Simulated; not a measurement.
```xyz
12
Lattice="0.0000 -4.2118 0.0000 4.4235 0.0000 0.0000 0.0000 0.0000 11.1061" Properties=species:S:1:pos:R:3 pbc="T T T"
N     0.4924   -3.2056    1.8074
N     2.7042   -1.0062    3.7456
N     3.9312   -3.1121    7.3605
N     1.7194   -1.0997    9.2987
O     2.5720   -1.1733   10.0216
O     4.0633   -3.2792    1.0845
O     0.3603   -3.0385    6.6376
O     1.8515   -0.9326    4.4685
F     0.8631   -3.9664    9.5936
F     3.0749   -0.2454    7.0656
F     1.3487   -1.8605    1.5125
F     3.5605   -2.3513    4.0405
```

Space group P2₁2₁2₁; a structure from a database of computed crystals, not necessarily the ambient phase; started from the database structure prototype, which need not be the ambient phase.

Theory: DFT, PBEsol, plane waves, PAW.

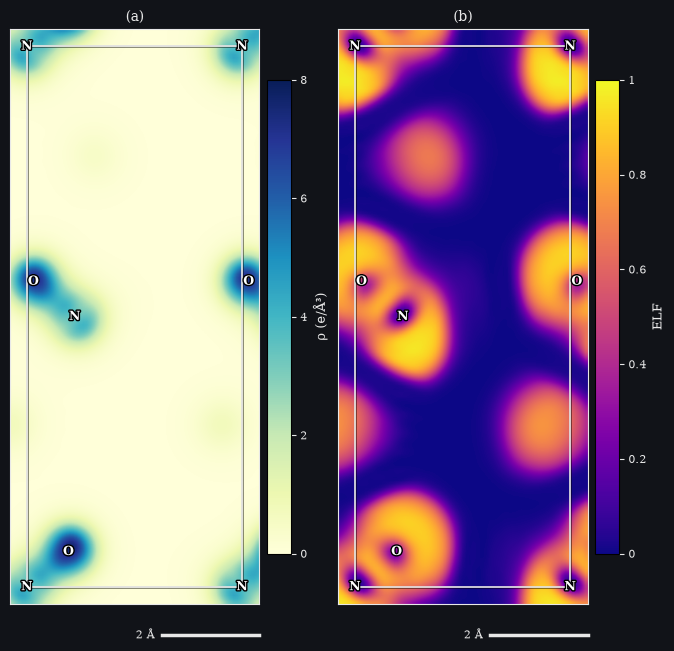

NOF. (a) valence charge density (pseudo); (b) electron localisation function on the (100) plane of the conventional cell.

Core electrons are frozen (PAW), and the valence fields are smoothed inside the atomic spheres.

Question: What do the fields say about this system?

Answer: The plane passes through N and O nuclei. Atoms just off the plane (F, 0.8 Å away) can leave unmarked features too. N–O (1.12 Å): the density is about 4.5 e/Å³ at the midpoint; the ELF peaks at about 0.80 between the atoms (inside overlapping PAW spheres, so only a guide) (a short, multiple covalent bond). Between the atoms the lowest density in this plane is 0.003 e/Å³. The ELF also peaks beside O and N, away from the bonds: lone-pair regions.

Cost: the PBEsol relaxation behind this (12 atoms in its input) took 3.9 min on 4 threads of Arm Neoverse V2, with a peak memory of 0.63 GiB. The command was `dft run input.yaml --threads 4 --pin off --max-ram 4608MiB --backend cpu --events-out ev --progress --plain --runs-dir out`. The host was shared, so the time is rough. The program was a development build.
